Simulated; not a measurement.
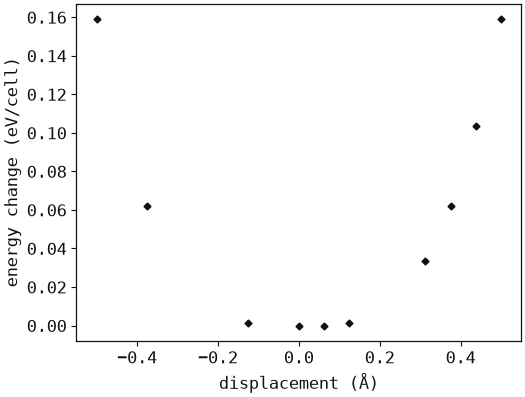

The figure shows the energy change against displacement for SnTe, space group Fm-3m (No. 225).

The given structure:
```yaml
crystal:
  lattice:
    - [0.00000, 3.15650, 3.15650]
    - [3.15650, 0.00000, 3.15650]
    - [3.15650, 3.15650, 0.00000]
  atoms:
    - { symbol: Sn, position: [0.00000, 0.00000, 0.00000] }
    - { symbol: Te, position: [0.50000, 0.50000, 0.50000] }
```

Method: all atoms of one element of a crystal moved along a line, all else fixed, by plane-wave density functional theory with PAW datasets, free energies less that of the undisturbed cell; scalar-relativistic. Level: PBEsol, no spin polarisation.

- wave cutoff: 420 eV
- k mesh: 10×10×10
- occupations: Gaussian
- smearing width: 0.03 eV
- k shift: (0, 0, 0) (mesh steps)
- start: as given
- moved element: Te
- direction: (0.5774, 0.5774, 0.5774) (Cartesian unit vector)

The points at displacement −0.375, −0.125, 0.25 and 0.5 follow from computed ones by symmetry.

The points at displacement −0.2500 Å, 0.1875 Å and 0.2500 Å are left out of the plot. What values does the calculation give there?

```tsv
displacement (Å)	energy change (eV/cell)
-0.2500	0.0153
0.1875	0.0055
0.2500	0.0153
```

Limits of the calculation: reference crystal is not relaxed.

Timing: 9 of the runs behind this (PBEsol single point; inputs of 2 atoms) took 4.2 to 23 s of wall time each (median 18 s), on one thread of Arm Neoverse V1. Launch command: `dft run input.yaml --threads 1 --pin off --max-ram 2560MiB --backend cpu --events-out ev --progress --plain --runs-dir out`. The hosts were shared, so the times are rough. The program was a development build.
